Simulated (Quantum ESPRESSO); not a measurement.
## Band-structure run of PtSe$_{2}$ (part 1 of 2)

- system: PtSe$_{2}$ (P-3m1, 3 atoms in the cell)
- method: Kohn-Sham DFT of a periodic cell, LDA, PseudoDojo 0.4.1 SR LDA standard, no spin polarisation (Quantum ESPRESSO 7.5)

The structure derives from an entry of the Crystallography Open Database.

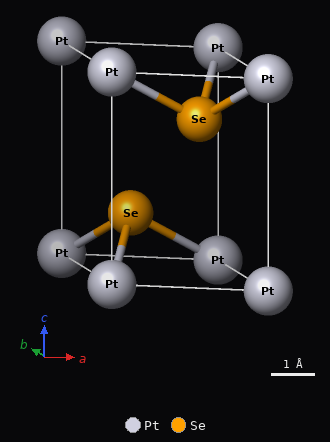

Figure 1. The input geometry (ball-and-stick view of the cell of the calculation, seen slightly off an axis). Near neighbours in the crystal (not all of them lie inside the picture): Pt has 6 Se at 2.49 Å; Se has 3 Pt at 2.49 Å.

Input file:
```
&CONTROL
  calculation = 'scf'
  prefix = 'pwscf'
  outdir = './tmp'
  pseudo_dir = './pseudo'
  tprnfor = .true.
  tstress = .true.
  disk_io = 'low'
/
&SYSTEM
  ibrav = 0
  A = 3.724
  nat = 3
  ntyp = 2
  ecutwfc = 86
  nbnd = 34
  occupations = 'smearing'
  smearing = 'fd'
  degauss = 0.00367493
/
&ELECTRONS
  conv_thr = 6d-10
  electron_maxstep = 120
  mixing_beta = 0.5
/
ATOMIC_SPECIES
Pt   195.0840 Pt.upf
Se    78.9710 Se.upf
CELL_PARAMETERS alat
   1.0000000000    0.0000000000    0.0000000000
  -0.5000000000    0.8660254038    0.0000000000
   0.0000000000    0.0000000000    1.3592910849
ATOMIC_POSITIONS alat
Pt     0.0000000000    0.0000000000    0.0000000000
Se     0.5000000000    0.2886751346    1.0194683136
Se     0.0000000000    0.5773502692    0.3398227712
K_POINTS automatic
8 8 5 0 0 0
```

File pp_density.in:
```
&INPUTPP
  prefix = 'pwscf'
  outdir = './tmp'
  filplot = 'density.dat'
  plot_num = 0
/
&PLOT
  nfile = 1
  filepp(1) = 'density.dat'
  iflag = 3
  output_format = 6
  fileout = 'density.cube'
/
```

File pp_potential.in:
```
&INPUTPP
  prefix = 'pwscf'
  outdir = './tmp'
  filplot = 'potential.dat'
  plot_num = 11
/
&PLOT
  nfile = 1
  filepp(1) = 'potential.dat'
  iflag = 3
  output_format = 6
  fileout = 'potential.cube'
/
```

File pp_elf.in:
```
&INPUTPP
  prefix = 'pwscf'
  outdir = './tmp'
  filplot = 'elf.dat'
  plot_num = 8
/
&PLOT
  nfile = 1
  filepp(1) = 'elf.dat'
  iflag = 3
  output_format = 6
  fileout = 'elf.cube'
/
```

File bands.in:
```
&CONTROL
  calculation = 'bands'
  prefix = 'pwscf'
  outdir = './tmp'
  pseudo_dir = './pseudo'
  disk_io = 'low'
  verbosity = 'high'
/
&SYSTEM
  ibrav = 0
  A = 3.724
  nat = 3
  ntyp = 2
  ecutwfc = 86
  nbnd = 34
  occupations = 'smearing'
  smearing = 'fd'
  degauss = 0.00367493
/
&ELECTRONS
  conv_thr = 1d-08
  electron_maxstep = 120
  mixing_beta = 0.5
  diago_full_acc = .true.
/
ATOMIC_SPECIES
Pt   195.0840 Pt.upf
Se    78.9710 Se.upf
CELL_PARAMETERS alat
   1.0000000000    0.0000000000    0.0000000000
  -0.5000000000    0.8660254038    0.0000000000
   0.0000000000    0.0000000000    1.3592910849
ATOMIC_POSITIONS alat
Pt     0.0000000000    0.0000000000    0.0000000000
Se     0.5000000000    0.2886751346    1.0194683136
Se     0.0000000000    0.5773502692    0.3398227712
K_POINTS crystal
60
 0.0000000000  0.0000000000  0.0000000000 1
 0.0714285714  0.0000000000  0.0000000000 1
 0.1428571429  0.0000000000  0.0000000000 1
 0.2142857143  0.0000000000  0.0000000000 1
 0.2857142857  0.0000000000  0.0000000000 1
 0.3571428571  0.0000000000  0.0000000000 1
 0.4285714286  0.0000000000  0.0000000000 1
 0.5000000000  0.0000000000  0.0000000000 1
 0.4583333333  0.0833333333  0.0000000000 1
 0.4166666667  0.1666666667  0.0000000000 1
 0.3750000000  0.2500000000  0.0000000000 1
 0.3333333333  0.3333333333  0.0000000000 1
 0.2962962963  0.2962962963  0.0000000000 1
 0.2592592593  0.2592592593  0.0000000000 1
 0.2222222222  0.2222222222  0.0000000000 1
 0.1851851852  0.1851851852  0.0000000000 1
 0.1481481481  0.1481481481  0.0000000000 1
 0.1111111111  0.1111111111  0.0000000000 1
 0.0740740741  0.0740740741  0.0000000000 1
 0.0370370370  0.0370370370  0.0000000000 1
 0.0000000000  0.0000000000  0.0000000000 1
 0.0000000000  0.0000000000  0.1250000000 1
 0.0000000000  0.0000000000  0.2500000000 1
 0.0000000000  0.0000000000  0.3750000000 1
 0.0000000000  0.0000000000  0.5000000000 1
 0.0625000000  0.0000000000  0.5000000000 1
 0.1250000000  0.0000000000  0.5000000000 1
 0.1875000000  0.0000000000  0.5000000000 1
 0.2500000000  0.0000000000  0.5000000000 1
 0.3125000000  0.0000000000  0.5000000000 1
 0.3750000000  0.0000000000  0.5000000000 1
 0.4375000000  0.0000000000  0.5000000000 1
 0.5000000000  0.0000000000  0.5000000000 1
 0.4583333333  0.0833333333  0.5000000000 1
 0.4166666667  0.1666666667  0.5000000000 1
 0.3750000000  0.2500000000  0.5000000000 1
 0.3333333333  0.3333333333  0.5000000000 1
 0.3000000000  0.3000000000  0.5000000000 1
 0.2666666667  0.2666666667  0.5000000000 1
 0.2333333333  0.2333333333  0.5000000000 1
 0.2000000000  0.2000000000  0.5000000000 1
 0.1666666667  0.1666666667  0.5000000000 1
 0.1333333333  0.1333333333  0.5000000000 1
 0.1000000000  0.1000000000  0.5000000000 1
 0.0666666667  0.0666666667  0.5000000000 1
 0.0333333333  0.0333333333  0.5000000000 1
 0.0000000000  0.0000000000  0.5000000000 1
 0.5000000000  0.0000000000  0.5000000000 1
 0.5000000000  0.0000000000  0.4166666667 1
 0.5000000000  0.0000000000  0.3333333333 1
 0.5000000000  0.0000000000  0.2500000000 1
 0.5000000000  0.0000000000  0.1666666667 1
 0.5000000000  0.0000000000  0.0833333333 1
 0.5000000000  0.0000000000  0.0000000000 1
 0.3333333333  0.3333333333  0.0000000000 1
 0.3333333333  0.3333333333  0.1000000000 1
 0.3333333333  0.3333333333  0.2000000000 1
 0.3333333333  0.3333333333  0.3000000000 1
 0.3333333333  0.3333333333  0.4000000000 1
 0.3333333333  0.3333333333  0.5000000000 1
```

Command:
```bash
OMP_NUM_THREADS=1 pw.x -in pw.in > pw.out
OMP_NUM_THREADS=1 pp.x -in pp_density.in > pp_density.out
OMP_NUM_THREADS=1 pp.x -in pp_potential.in > pp_potential.out
OMP_NUM_THREADS=1 pp.x -in pp_elf.in > pp_elf.out
OMP_NUM_THREADS=1 pw.x -in bands.in > bands.out
```

What the program printed:
```
This program is part of the open-source Quantum ESPRESSO suite
     for quantum simulation of materials; please cite
         "P. Giannozzi et al., J. Phys.:Condens. Matter 21 395502 (2009);
         "P. Giannozzi et al., J. Phys.:Condens. Matter 29 465901 (2017);
         "P. Giannozzi et al., J. Chem. Phys. 152 154105 (2020);
          URL
     in publications or presentations arising from this work. More details at

     Message from routine setup:
     using ibrav=0 with symmetry is DISCOURAGED, use correct ibrav instead

     G-vector sticks info
     --------------------
     sticks:   dense  smooth     PW     G-vecs:    dense   smooth      PW
     Sum        1159    1159    337                44151    44151    6643

     Using Slab Decomposition

     bravais-lattice index     =            0
     lattice parameter (alat)  =       7.0373  a.u.
     unit-cell volume          =     410.2690 (a.u.)^3
     number of atoms/cell      =            3
     number of atomic types    =            2
     number of electrons       =        50.00
     number of Kohn-Sham states=           34
     kinetic-energy cutoff     =      86.0000  Ry
     charge density cutoff     =     344.0000  Ry
     scf convergence threshold =      6.0E-10
     mixing beta               =       0.5000
     number of iterations used =            8  plain     mixing
     Exchange-correlation= SLA  PW   NOGX NOGC
                           (   1   4   0   0   0   0   0)

     celldm(1)=   7.037340  celldm(2)=   0.000000  celldm(3)=   0.000000
     celldm(4)=   0.000000  celldm(5)=   0.000000  celldm(6)=   0.000000

     crystal axes: (cart. coord. in units of alat)
               a(1) = (   1.000000   0.000000   0.000000 )
               a(2) = (  -0.500000   0.866025   0.000000 )
               a(3) = (   0.000000   0.000000   1.359291 )

     reciprocal axes: (cart. coord. in units 2 pi/alat)
               b(1) = (  1.000000  0.577350 -0.000000 )
               b(2) = (  0.000000  1.154701  0.000000 )
               b(3) = (  0.000000 -0.000000  0.735678 )

     PseudoPot. # 1 for Pt read from file:
     Pt.upf
     Pseudo is Norm-conserving + core correction, Zval = 18.0
     Generated using ONCVPSP code by D. R. Hamann
     Using radial grid of 1340 points,  8 beta functions with:
                l(1) =   0
                l(2) =   0
                l(3) =   1
                l(4) =   1
                l(5) =   2
                l(6) =   2
                l(7) =   3
                l(8) =   3

     PseudoPot. # 2 for Se read from file:
     Se.upf
     Pseudo is Norm-conserving + core correction, Zval = 16.0
     Generated using ONCVPSP code by D. R. Hamann
     Using radial grid of 1198 points,  6 beta functions with:
                l(1) =   0
                l(2) =   0
                l(3) =   1
                l(4) =   1
                l(5) =   2
                l(6) =   2

     atomic species   valence    mass     pseudopotential
     Pt               18.00   195.08400     Pt( 1.00)
     Se               16.00    78.97100     Se( 1.00)

     12 Sym. Ops., with inversion, found

   Cartesian axes

     site n.     atom                  positions (alat units)
         1        Pt     tau(   1) = (   0.0000000   0.0000000   0.0000000  )
         2        Se     tau(   2) = (   0.5000000   0.2886751   1.0194683  )
         3        Se     tau(   3) = (   0.0000000   0.5773503   0.3398228  )

     number of k points=    40  Fermi-Dirac smearing, width (Ry)=  0.0037
                       cart. coord. in units 2pi/alat
        k(    1) = (   0.0000000   0.0000000   0.0000000), wk =   0.0062500
        k(    2) = (   0.0000000   0.0000000   0.1471355), wk =   0.0125000
        k(    3) = (   0.0000000   0.0000000   0.2942710), wk =   0.0125000
        k(    4) = (   0.0000000   0.1443376   0.0000000), wk =   0.0375000
        k(    5) = (   0.0000000   0.1443376   0.1471355), wk =   0.0375000
        k(    6) = (   0.0000000   0.1443376   0.2942710), wk =   0.0375000
        k(    7) = (   0.0000000   0.2886751   0.0000000), wk =   0.0375000
        k(    8) = (   0.0000000   0.2886751   0.1471355), wk =   0.0375000
        k(    9) = (   0.0000000   0.2886751   0.2942710), wk =   0.0375000
        k(   10) = (   0.0000000   0.4330127   0.0000000), wk =   0.0375000
        k(   11) = (   0.0000000   0.4330127   0.1471355), wk =   0.0375000
        k(   12) = (   0.0000000   0.4330127   0.2942710), wk =   0.0375000
        k(   13) = (   0.0000000  -0.5773503   0.0000000), wk =   0.0187500
        k(   14) = (   0.0000000  -0.5773503   0.1471355), wk =   0.0375000
        k(   15) = (   0.0000000  -0.5773503   0.2942710), wk =   0.0375000
        k(   16) = (   0.1250000   0.2165064   0.0000000), wk =   0.0375000
        k(   17) = (   0.1250000   0.2165064   0.1471355), wk =   0.0750000
        k(   18) = (   0.1250000   0.2165064   0.2942710), wk =   0.0750000
        k(   19) = (   0.1250000   0.3608439   0.0000000), wk =   0.0750000
        k(   20) = (   0.1250000   0.3608439   0.1471355), wk =   0.0750000
        k(   21) = (   0.1250000   0.3608439   0.2942710), wk =   0.0750000
        k(   22) = (   0.1250000   0.5051815   0.0000000), wk =   0.0750000
        k(   23) = (   0.1250000   0.5051815   0.1471355), wk =   0.0750000
        k(   24) = (   0.1250000   0.5051815   0.2942710), wk =   0.0750000
        k(   25) = (   0.2500000   0.4330127   0.0000000), wk =   0.0375000
        k(   26) = (   0.2500000   0.4330127   0.1471355), wk =   0.0750000
        k(   27) = (   0.2500000   0.4330127   0.2942710), wk =   0.0750000
        k(   28) = (   0.2500000   0.5773503   0.0000000), wk =   0.0375000
        k(   29) = (   0.2500000   0.5773503   0.1471355), wk =   0.0750000
        k(   30) = (   0.2500000   0.5773503   0.2942710), wk =   0.0750000
        k(   31) = (   0.0000000   0.1443376  -0.1471355), wk =   0.0375000
        k(   32) = (   0.0000000   0.1443376  -0.2942710), wk =   0.0375000
        k(   33) = (   0.0000000   0.2886751  -0.1471355), wk =   0.0375000
        k(   34) = (   0.0000000   0.2886751  -0.2942710), wk =   0.0375000
        k(   35) = (   0.0000000   0.4330127  -0.1471355), wk =   0.0375000
        k(   36) = (   0.0000000   0.4330127  -0.2942710), wk =   0.0375000
        k(   37) = (  -0.1250000   0.3608439  -0.1471355), wk =   0.0750000
        k(   38) = (  -0.1250000   0.3608439  -0.2942710), wk =   0.0750000
        k(   39) = (  -0.1250000   0.5051815  -0.1471355), wk =   0.0750000
        k(   40) = (  -0.1250000   0.5051815  -0.2942710), wk =   0.0750000

     Dense  grid:    44151 G-vectors     FFT dimensions: (  45,  45,  60)

     Initial potential from superposition of free atoms

     starting charge      49.9998, renormalised to      50.0000
     Starting wfcs are   28 randomized atomic wfcs +    6 random wfcs

     Self-consistent Calculation

     iteration #  1     ecut=    86.00 Ry     beta= 0.50
     Davidson diagonalization with overlap
     ethr =  1.00E-02,  avg # of iterations =  5.8

     Threshold (ethr) on eigenvalues was too large:
     Diagonalizing with lowered threshold

     Davidson diagonalization with overlap
     ethr =  5.84E-04,  avg # of iterations =  1.2

     total energy              =    -746.06256669 Ry
     estimated scf accuracy    <       0.28935748 Ry

     iteration #  2     ecut=    86.00 Ry     beta= 0.50
     Davidson diagonalization with overlap
     ethr =  5.79E-04,  avg # of iterations =  2.0

     total energy              =    -746.11306879 Ry
     estimated scf accuracy    <       0.51772462 Ry

     iteration #  3     ecut=    86.00 Ry     beta= 0.50
     Davidson diagonalization with overlap
     ethr =  5.79E-04,  avg # of iterations =  2.0

     total energy              =    -746.19097684 Ry
     estimated scf accuracy    <       0.00398774 Ry

     iteration #  4     ecut=    86.00 Ry     beta= 0.50
     Davidson diagonalization with overlap
     ethr =  7.98E-06,  avg # of iterations =  5.0

     total energy              =    -746.19127431 Ry
     estimated scf accuracy    <       0.00057873 Ry

     iteration #  5     ecut=    86.00 Ry     beta= 0.50
     Davidson diagonalization with overlap
     ethr =  1.16E-06,  avg # of iterations =  2.6

     total energy              =    -746.19131805 Ry
     estimated scf accuracy    <       0.00001951 Ry

     iteration #  6     ecut=    86.00 Ry     beta= 0.50
     Davidson diagonalization with overlap
     ethr =  3.90E-08,  avg # of iterations =  2.9

     total energy              =    -746.19132298 Ry
     estimated scf accuracy    <       0.00000253 Ry

     iteration #  7     ecut=    86.00 Ry     beta= 0.50
     Davidson diagonalization with overlap
     ethr =  5.07E-09,  avg # of iterations =  2.1

     total energy              =    -746.19132350 Ry
     estimated scf accuracy    <       0.00000007 Ry

     iteration #  8     ecut=    86.00 Ry     beta= 0.50
     Davidson diagonalization with overlap
     ethr =  1.37E-10,  avg # of iterations =  3.6

     total energy              =    -746.19132352 Ry
     estimated scf accuracy    <          2.1E-09 Ry

     iteration #  9     ecut=    86.00 Ry     beta= 0.50
     Davidson diagonalization with overlap
     ethr =  4.18E-12,  avg # of iterations =  3.2

     End of self-consistent calculation

          k = 0.0000 0.0000 0.0000 (  5555 PWs)   bands (ev):

   -86.2819 -40.3623 -40.3623 -40.2716 -35.2221 -35.2221 -35.2199 -35.2199
   -35.2008 -35.2008 -35.1957 -35.1957 -35.1900 -35.1897  -2.2814   0.5316
     6.2720   6.9862   6.9862   9.4720   9.4720  10.9071  12.4114  12.4114
    13.8804  14.9228  14.9228  16.9862  17.4605  20.7419  20.7419  25.2228
    25.8147  25.8735

          k = 0.0000 0.0000 0.1471 (  5530 PWs)   bands (ev):

   -86.2819 -40.3623 -40.3623 -40.2716 -35.2221 -35.2221 -35.2199 -35.2199
   -35.2004 -35.2004 -35.1961 -35.1961 -35.1900 -35.1896  -2.1357   0.1868
     6.7923   7.0041   7.0041   9.4607   9.4607  10.8642  12.2451  12.2451
    13.0068  15.2119  15.2119  17.2986  18.3359  20.6065  20.6065  24.0656
    24.3242  24.3242

          k = 0.0000 0.0000 0.2943 (  5566 PWs)   bands (ev):

   -86.2819 -40.3623 -40.3623 -40.2716 -35.2220 -35.2220 -35.2199 -35.2199
   -35.1996 -35.1996 -35.1969 -35.1969 -35.1901 -35.1896  -1.7954  -0.4305
     7.0334   7.0334   7.8106   9.4439   9.4439  10.5986  11.8973  12.0129
    12.0129  15.6847  15.6847  18.0249  19.4841  20.2955  20.2955  22.6047
    23.2017  23.4597

          k = 0.0000 0.1443 0.0000 (  5538 PWs)   bands (ev):

   -86.2819 -40.3637 -40.3627 -40.2715 -35.2220 -35.2219 -35.2203 -35.2200
   -35.2006 -35.2003 -35.1963 -35.1958 -35.1899 -35.1897  -2.1063   0.4540
     6.4790   7.0970   7.1125   9.2114   9.3560  10.5498  11.8933  12.2446
    13.3653  14.7305  14.9722  18.0131  18.4173  20.2615  21.3003  23.1955
    23.9844  24.0757

          k = 0.0000 0.1443 0.1471 (  5540 PWs)   bands (ev):

   -86.2819 -40.3637 -40.3627 -40.2715 -35.2220 -35.2218 -35.2203 -35.2200
   -35.2005 -35.1998 -35.1969 -35.1959 -35.1900 -35.1896  -1.9667   0.1603
     6.6486   7.0828   7.3893   9.1273   9.3646  10.5133  11.6095  12.4327
    13.5226  14.6159  14.6391  18.1253  18.5212  20.5305  21.7030  22.0991
    23.8436  24.7672

          k = 0.0000 0.1443 0.2943 (  5531 PWs)   bands (ev):

   -86.2819 -40.3637 -40.3627 -40.2715 -35.2220 -35.2218 -35.2203 -35.2200
   -35.1997 -35.1991 -35.1976 -35.1967 -35.1900 -35.1896  -1.6319  -0.4050
     6.8474   7.1149   7.9579   9.1166   9.3252  10.5358  11.1850  12.2267
    12.9639  14.7898  14.9830  18.3136  19.1171  20.9351  21.3752  21.4343
    23.4433  23.8052

          k = 0.0000 0.2887 0.0000 (  5534 PWs)   bands (ev):

   -86.2818 -40.3671 -40.3637 -40.2713 -35.2216 -35.2213 -35.2210 -35.2201
   -35.2000 -35.1994 -35.1974 -35.1962 -35.1898 -35.1897  -1.6234   0.2555
     6.9806   7.3642   7.4929   8.2344   9.1967  10.0027  11.3677  11.6597
    12.1686  14.7532  15.2654  18.2086  19.7502  21.1146  21.6494  21.8388
    22.9512  23.6806

          k = 0.0000 0.2887 0.1471 (  5544 PWs)   bands (ev):

   -86.2818 -40.3671 -40.3637 -40.2713 -35.2218 -35.2212 -35.2211 -35.2200
   -35.2001 -35.1991 -35.1978 -35.1960 -35.1898 -35.1896  -1.5168   0.1046
     6.6011   7.3016   7.8064   8.2144   9.2575  10.0282  11.6746  11.9776
    13.1901  13.6734  14.5974  17.6251  19.1626  21.2299  22.6779  22.6977
    23.6923  24.0237

          k = 0.0000 0.2887 0.2943 (  5523 PWs)   bands (ev):

   -86.2818 -40.3671 -40.3637 -40.2713 -35.2217 -35.2213 -35.2210 -35.2201
   -35.1995 -35.1986 -35.1983 -35.1966 -35.1898 -35.1896  -1.2153  -0.3174
     6.6041   7.3087   7.5948   8.7229   9.2161  10.0868  12.0309  12.1236
    12.5610  13.7418  14.3926  17.4832  19.3141  21.2523  22.8518  22.9651
    23.7807  23.9361

          k = 0.0000 0.4330 0.0000 (  5512 PWs)   bands (ev):

   -86.2817 -40.3706 -40.3646 -40.2711 -35.2219 -35.2212 -35.2205 -35.2203
   -35.1998 -35.1992 -35.1973 -35.1967 -35.1897 -35.1896  -0.9757  -0.0135
     6.6100   7.5877   7.8458   8.4306   9.3546   9.7856  10.6778  10.8115
    11.1326  14.3368  15.6491  18.0890  19.6150  20.7016  21.1386  22.8941
    24.5606  25.4985
```

The LDA band structure behind this (3 atoms in its input) took 3.9 min on one thread of Arm Neoverse V2. The host was shared, so the time is rough.
